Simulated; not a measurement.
System: MgO₂, space group R-3m (No. 166).

Starting cell:
```yaml
crystal:
  lattice:
    - [-3.15696, -1.82267, 3.46195]
    - [3.15696, -1.82267, 3.46195]
    - [0.00000, 3.64534, 3.46195]
  atoms:
    - { symbol: Mg, position: [0.00000, 0.00000, 0.00000] }
    - { symbol: Mg, position: [0.50000, 0.50000, 0.00000] }
    - { symbol: Mg, position: [0.50000, 0.00000, 0.50000] }
    - { symbol: Mg, position: [0.00000, 0.50000, 0.50000] }
    - { symbol: O, position: [0.42912, 0.42912, 0.42912] }
    - { symbol: O, position: [0.92912, 0.92912, 0.42912] }
    - { symbol: O, position: [0.92912, 0.42912, 0.92912] }
    - { symbol: O, position: [0.42912, 0.92912, 0.92912] }
    - { symbol: O, position: [0.57088, 0.57088, 0.57088] }
    - { symbol: O, position: [0.07088, 0.07088, 0.57088] }
    - { symbol: O, position: [0.07088, 0.57088, 0.07088] }
    - { symbol: O, position: [0.57088, 0.07088, 0.07088] }
```

Calculation: one atom of a crystal moved along a line, all else fixed, by plane-wave density functional theory with PAW datasets, free energies less that of the undisturbed cell; scalar-relativistic. Level: r2SCAN, no spin polarisation.

```tsv
setting	value
wave cutoff	500 eV
k mesh	6×6×6
occupations	Gaussian
smearing width	0.05 eV
k shift	(0, 0, 0) (mesh steps)
start	relaxed
moved atom	5
direction	(0, -0.8778, -0.4791) (Cartesian unit vector)
```

What does the calculation give for the energy change against displacement? The displacement takes the values −0.60, −0.48, −0.36, −0.12, 0.00, 0.24, 0.36, 0.48, 0.60 Å.

The energy rises on both sides of the starting structure, which is therefore the lowest of these points. The energy change is 1.28 eV/cell at displacement −0.60 Å and 4.20 eV/cell at 0.60 Å; the lowest computed point is at displacement 0.00 Å (0.00 eV/cell). The harmonic force constant k (E = k x²/2 near the start) is 12.7 eV/Å².

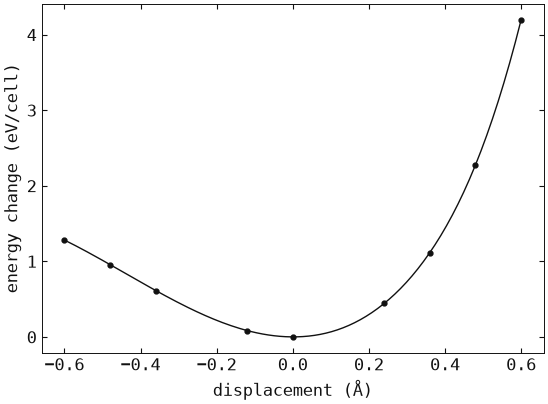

Time and hardware: 9 of the runs behind this (r2SCAN single point; inputs of 12 atoms) needed 10 to 34 s of wall time each (median 27 s), on one thread of AMD EPYC 9R45 (Zen 5). Launch command: `dft run input.yaml --threads 1 --pin off --max-ram 2560MiB --backend cpu --events-out ev --progress --plain --runs-dir out`. The hosts were shared, so the times are rough. The program was a development build.
